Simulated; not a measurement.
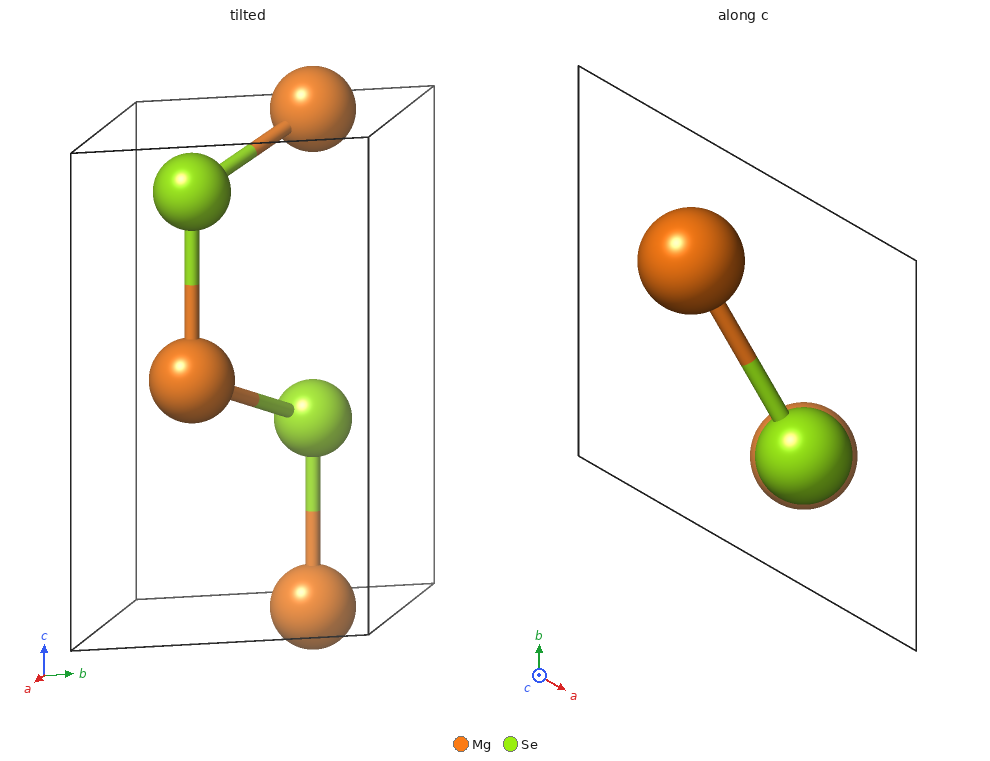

Structure drawing (ball-and-stick), viewed slightly off an axis and along the c axis. The parallelepiped is the conventional unit cell. Cell: a = 4.256 Å, b = 4.256 Å, c = 6.868 Å, α = 90.00°, β = 90.00°, γ = 120.00°.

What does the picture show?

Its composition is MgSe. The atoms follow space group P6_3mc (No. 186); the Bravais lattice is primitive hexagonal. The arrangement is known as wurtzite. The cell comprises 2 formula units: 2 Mg, 2 Se. Each Mg atom is coordinated by four Se in a tetrahedral arrangement at about 2.6 Å. Each Se has four Mg in a tetrahedral arrangement at about 2.6 Å. The bonds build a three-dimensional framework.

Its origin is a structure listed in the Materials Project, with elements exchanged, so it need not be a known form of the compound. Earlier steps of the study may have refined or changed the cell and positions. A calculation with the program used it as input.

Time and hardware: the run behind this (4 atoms in its input, 2 SCF iterations) took 14 s of wall time on one thread of Intel Xeon at 2.7 GHz, with a peak memory of 0.37 GiB. The host was shared with other jobs. The program was a development build.
